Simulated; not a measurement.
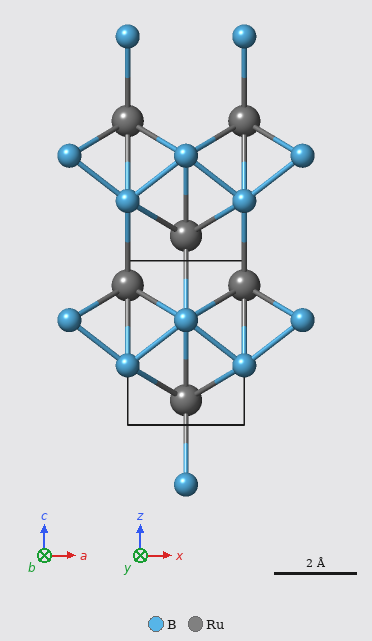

A crystal of B2Ru (Pmmn): the ratio of the cell's length along z to its lengths across, counted as 1 for the reference, is changed at fixed volume (a c/a path), with the atoms kept at their fractional coordinates. x, y and z are the Cartesian axes of the input. The picture shows the reference cell. The picture is a ball-and-stick view of the cell of the calculation, repeated 1 × 2 × 2 with one cell outlined, seen along the b axis.

Computed with an electronic-structure code, DFT PBEsol, scalar-relativistic, plane waves, PAW. (plane-wave cutoff 420 eV; k-point mesh 18 × 12 × 14; occupations gaussian; smearing width 0.15 eV; no spin polarisation). Energies (free energies at the smearing named) are counted from the relaxed crystal.

```xyz
6
Lattice="2.8523 0.0000 0.0000 0.0000 4.6230 0.0000 0.0000 0.0000 4.0230" Properties=species:S:1:pos:R:3 pbc="T T T"
B     0.0000    3.7155    1.4588
B     0.0000    0.9075    1.4588
B     1.4261    1.4040    2.5643
B     1.4261    3.2191    2.5643
Ru    0.0000    0.0000    3.4146
Ru    1.4261    2.3115    0.6085
```

Question: Give the energy at each point (the relative ratio: 0.85, 0.92, 0.96, 1.00, 1.05, 1.10, 1.20).

Answer:
| axial ratio over its reference value | energy change (meV/atom) |
| --- | --- |
| 0.85 | 293 |
| 0.92 | 76 |
| 0.96 | 18 |
| 1.00 | 0 |
| 1.05 | 24 |
| 1.10 | 90 |
| 1.20 | 309 |

Of the computed points the lowest is at the relative ratio 1.00, 0 meV/atom. At the ends of the scan the energy is 293 meV/atom (0.85) and 309 meV/atom (1.20). The distortion keeps the space group Pmmn. At the relative ratio 1.20 the cell of the drawing goes a 2.852 → 2.684 Å, b 4.623 → 4.350 Å, c 4.023 → 4.543 Å.

As a plot:

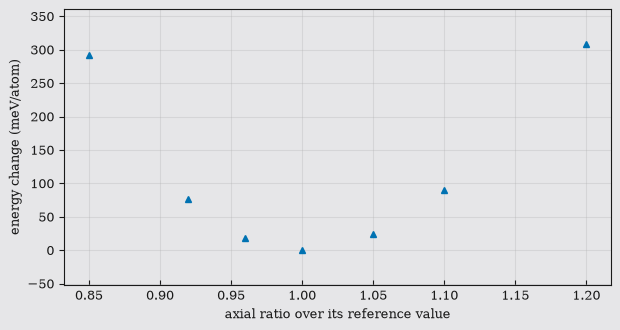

Time and hardware: 7 of the runs behind this (PBEsol single point; inputs of 6 atoms) took 40 to 80 s of wall time each (median 45 s), on one thread of Intel Xeon Platinum 8259CL (Skylake/Cascade Lake). Launch command: `dft run input.yaml --threads 1 --pin off --max-ram 2560MiB --backend cpu --events-out ev --progress --plain --runs-dir out`. The hosts were shared, so the times are rough. The program was a development build.
